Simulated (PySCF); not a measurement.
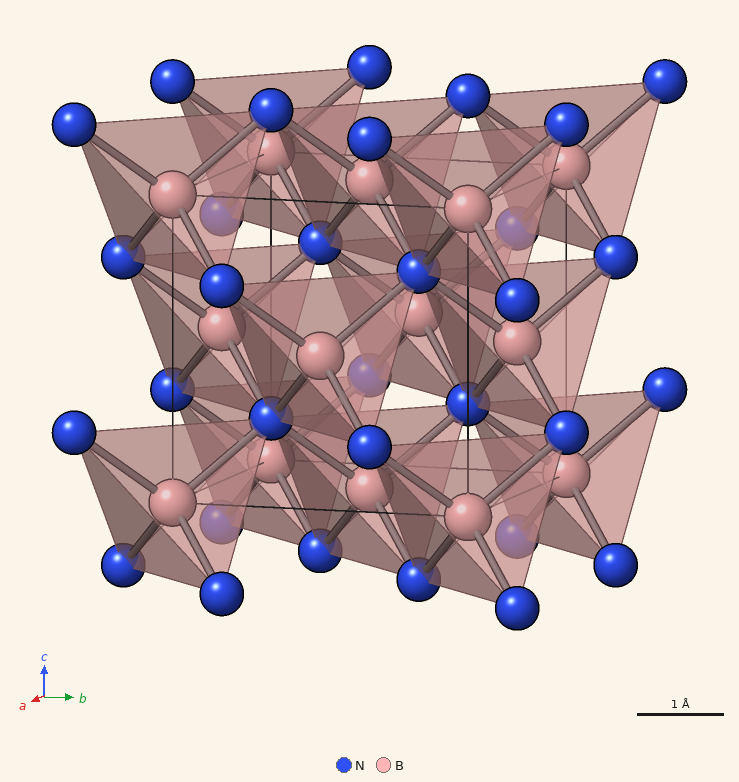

Fig. 1: The structure (polyhedral view of the cell 4 times as large as that of the calculation, set on its symmetry axes, seen slightly off an axis; polyhedra are completed across the faces of the cell).

## BN: adc2 calculation

BN (2 atoms in the cell), computed with Hartree-Fock of a periodic cell in Gaussian orbitals, HF, DZVP-MOLOPT-SR/GTH-PBE, IP- and EA-ADC(2) (PySCF 2.14.0).

The structure derives from a Materials Project entry. The run did not end well.

### Log
```
Discarded 0 diffused primitive functions, 0 contracted functions

PySCF version 2.14.0

[INPUT] verbose = 4
[INPUT] num. atoms = 2
[INPUT] num. electrons = 8
[INPUT] charge = 0
[INPUT] spin (= nelec alpha-beta = 2S) = 0
[INPUT] symmetry False subgroup None
[INPUT] Mole.unit = angstrom
[INPUT] Symbol           X                Y                Z      unit          X                Y                Z       unit  Magmom
[INPUT]  1 N      0.906500500000   0.906500500000   0.906500500000 AA    1.713037676781   1.713037676781   1.713037676781 Bohr   0.0
[INPUT]  2 B      0.000000000000   0.000000000000   0.000000000000 AA    0.000000000000   0.000000000000   0.000000000000 Bohr   0.0

nuclear repulsion = -13.1304314011656
number of shells = 6
number of NR pGTOs = 81
number of NR cGTOs = 26
basis = {'B': 'DZVP-MOLOPT-SR-GTH-q3', 'N': 'DZVP-MOLOPT-SR-GTH-q5'}
ecp = {}
lattice vectors  a1 [0.000000000, 3.426075354, 3.426075354]
                 a2 [3.426075354, 0.000000000, 3.426075354]
                 a3 [3.426075354, 3.426075354, 0.000000000]
dimension = 3
low_dim_ft_type = None
Cell volume = 80.4305
exp_to_discard = 0.02
rcut = 24.39067680222056 (nimgs = [7 7 7])
precision = 1e-08
pseudo = {'B': 'GTH-PBE-q3', 'N': 'GTH-PBE-q5'}
ke_cutoff = 220
    = [35 35 35] mesh (42875 PWs)

******** <class 'pyscf.pbc.scf.khf.KRHF'> ********
method = KRHF
initial guess = minao
damping factor = 0
level_shift factor = 0
DIIS = <class 'pyscf.scf.diis.CDIIS'>
diis_start_cycle = 1
diis_space = 8
diis_damp = 0
SCF conv_tol = 1e-08
SCF conv_tol_grad = None
SCF max_cycles = 60
direct_scf = True
direct_scf_tol = 1e-13

******** PBC SCF flags ********
N kpts = 8
Exchange divergence treatment (exxdiv) = ewald
    madelung (= occupied orbital energy shift) = 0.3345564239667311
    Total energy shift due to Ewald probe charge = -1/2 * Nelec*madelung = -1.33822569587
DF object = <pyscf.pbc.df.df.GDF object>
Set gradient conv threshold to 0.0001

******** <class 'pyscf.pbc.df.rsdf_builder._RSNucBuilder'> ********
mesh = [9 9 9] (729 PWs)
ke_cutoff = 13.453209543922794
omega = 0.4629879168922588
exclude_d_aux = False
exclude_dd_block = True
j2c_eig_always = False
has_long_range = True
init E= -13.1502359134043
  HOMO = 0.453343458262  LUMO = 0.732117742075  gap/eV = 7.58583
cycle= 1 E= -12.4691680097124  delta_E= 0.681  |g|= 0.937  |ddm|= 7.51
  HOMO = 0.266078082007  LUMO = 0.802288277827  gap/eV = 14.59102
cycle= 2 E= -12.4971891774468  delta_E= -0.028  |g|= 0.317  |ddm|= 1.91
  HOMO = 0.232289233478  LUMO = 0.804489657615  gap/eV = 15.57037
cycle= 3 E= -12.5000873000012  delta_E= -0.0029  |g|= 0.0748  |ddm|= 0.622
  HOMO = 0.235824968608  LUMO = 0.806140640303  gap/eV = 15.51908
cycle= 4 E= -12.5004152188865  delta_E= -0.000328  |g|= 0.0123  |ddm|= 0.255
  HOMO = 0.235590492301  LUMO = 0.806110138901  gap/eV = 15.52463
cycle= 5 E= -12.5004290007909  delta_E= -1.38e-05  |g|= 0.00161  |ddm|= 0.0797
  HOMO = 0.235465401292  LUMO = 0.806141522388  gap/eV = 15.52889
cycle= 6 E= -12.5004293027391  delta_E= -3.02e-07  |g|= 0.000191  |ddm|= 0.012
  HOMO = 0.235489153437  LUMO = 0.80614461634  gap/eV = 15.52833
cycle= 7 E= -12.500429305583  delta_E= -2.84e-09  |g|= 2.33e-05  |ddm|= 0.000799
  HOMO = 0.235484818929  LUMO = 0.806145200044  gap/eV = 15.52846
```

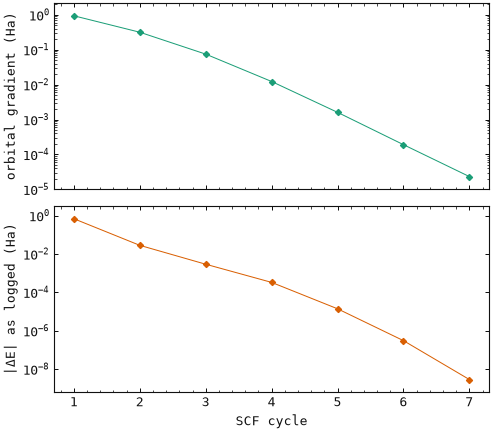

Fig. 2: Convergence of the self-consistent field: orbital gradient and size of the energy change against the SCF cycle. The run ended after 7 cycles.

```
Extra cycle  E= -12.5004293056183  delta_E= -3.52e-11  |g|= 8.87e-06  |ddm|= 7.04e-05
converged SCF energy = -12.5004293056183
fit functions by k pair: [246, 252, 253]
levels (eV)
k  0.0000  0.0000  0.0000   -19.730 6.408 6.408 6.408 27.248 27.248 27.248 30.491 49.396
k -0.0000 -0.0000  0.5000   -14.491 -6.338 4.118 4.118 28.669 29.464 29.464 37.187 46.369
k  0.0000  0.5000 -0.0000   -14.491 -6.338 4.118 4.118 28.669 29.464 29.464 37.187 46.369
k  0.0000  0.5000  0.5000   -12.703 -4.520 0.615 0.615 21.936 27.271 38.846 38.846 43.381
k  0.5000  0.0000  0.0000   -14.491 -6.338 4.118 4.118 28.669 29.464 29.464 37.187 46.369
k  0.5000  0.0000  0.5000   -12.703 -4.520 0.615 0.615 21.936 27.271 38.846 38.846 43.381
k  0.5000  0.5000  0.0000   -12.703 -4.520 0.615 0.615 21.936 27.271 38.846 38.846 43.381
k  0.5000  0.5000  0.5000   -14.491 -6.338 4.118 4.118 28.669 29.464 29.464 37.187 46.369
Mulliken charges [-0.57268  0.57268]

******** <class 'pyscf.pbc.adc.kadc_rhf.RADC'> ********
ValueError: could not broadcast input array from shape (246,4,4) into shape (253,4,4)
```

This output came from the following input.

### Input
```python
import json
import numpy as np
from pyscf.pbc import gto, scf, dft, df
from pyscf.pbc.tools import pyscf_ase
from ase.io import read

atoms = read('BN.xyz')
cell = pyscf_ase.cell_from_ase(atoms)
cell.basis = {'B': 'DZVP-MOLOPT-SR-GTH-q3', 'N': 'DZVP-MOLOPT-SR-GTH-q5'}
cell.pseudo = {'B': 'GTH-PBE-q3', 'N': 'GTH-PBE-q5'}
cell.ke_cutoff = 220  # hartree
cell.exp_to_discard = 0.02
cell.precision = 1e-08
cell.max_memory = 5040  # MB
cell.verbose = 4
cell.build()

res = {}
kpts = cell.make_kpts([2, 2, 2])
mf = scf.KRHF(cell, kpts, exxdiv='ewald')
mf = mf.density_fit()
mf.with_df._cderi = 'cderi.h5'  # three-centre integrals saved by an earlier run on this cell, basis and mesh
mf.conv_tol = 1e-08
mf.max_cycle = 60

mf.kernel()
res.update(converged=bool(mf.converged), e_tot=mf.e_tot, nelec=cell.nelectron, nao=cell.nao, mesh=list(map(int, cell.mesh)), a=cell.lattice_vectors().tolist(), coords=cell.atom_coords().tolist(),
           mo_energy=[np.real(x).tolist() for x in mf.mo_energy], mo_occ=[np.real(x).tolist() for x in mf.mo_occ])
import h5py
print('fit functions by k pair:', sorted({v['0'].shape[0] for v in h5py.File(mf.with_df._cderi)['j3c'].values()}))
res.update(kpts=cell.get_scaled_kpts(kpts).tolist())
res['parts'] = {k: float(np.real(v)) for k, v in mf.scf_summary.items() if np.isscalar(v)}
json.dump(res, open('results.json', 'w'))
if not mf.converged:
    raise SystemExit('SCF not converged')

print('levels (eV)')
for i, kp in enumerate(res['kpts'][:40]):
    print('k %7.4f %7.4f %7.4f  ' % tuple(kp), ' '.join('%.3f' % (x * 27.211386) for x in res['mo_energy'][i][:9]))

# Mulliken populations
dm, s = np.asarray(mf.make_rdm1()), np.asarray(mf.get_ovlp())
sites = cell.aoslice_by_atom()[:, 2:]
tot = np.einsum('kij,kji->i', dm, s).real / len(kpts)
res['mulliken'] = [cell.atom_charge(i) - tot[a0:a1].sum() for i, (a0, a1) in enumerate(sites)]
print('Mulliken charges', np.round(res['mulliken'], 5))

from pyscf.pbc import adc
myadc = adc.KRADC(mf)
myadc.method = 'adc(2)'
res['e_corr'] = float(np.real(myadc.kernel_gs()[0]))
for kind in ('ip', 'ea'):
    myadc.method_type = kind
    res[kind] = np.real(myadc.kernel(nroots=1)[0]).ravel().tolist()
res['done'] = True
json.dump(res, open('results.json', 'w'))
```

### File BN.xyz
```
2
Lattice="0.0000000000 1.8130010000 1.8130010000 1.8130010000 0.0000000000 1.8130010000 1.8130010000 1.8130010000 0.0000000000" Properties=species:S:1:pos:R:3 pbc="T T T"
N      0.9065005000      0.9065005000      0.9065005000
B      0.0000000000      0.0000000000      0.0000000000
```

Command:
```bash
OMP_NUM_THREADS=4 python -u run.py > log
```

### Outcome

- outcome: ended with an error
- space group (tolerance 0.01 Å): F-43m (216)
- electrons treated: 8
- free energy: −340.1540 eV
- total energy: −340.1540 eV
- Fermi energy of the self-consistent step: 6.408 eV
- gap on the k-point mesh: 15.53 eV
- hardware: 4 threads of Arm Neoverse V2, 24 GiB of memory available, shared host
- wall time: 4.3 s (CPU time 10 s)
- peak memory: 0.17 GiB

### What went wrong

The run ended with an error. Notes on the run: ValueError: could not broadcast input array from shape (246,4,4) into shape (253,4,4). Points of doubt noted for this run: coarse mesh; mesh coarse for exact exchange; small mesh and basis.
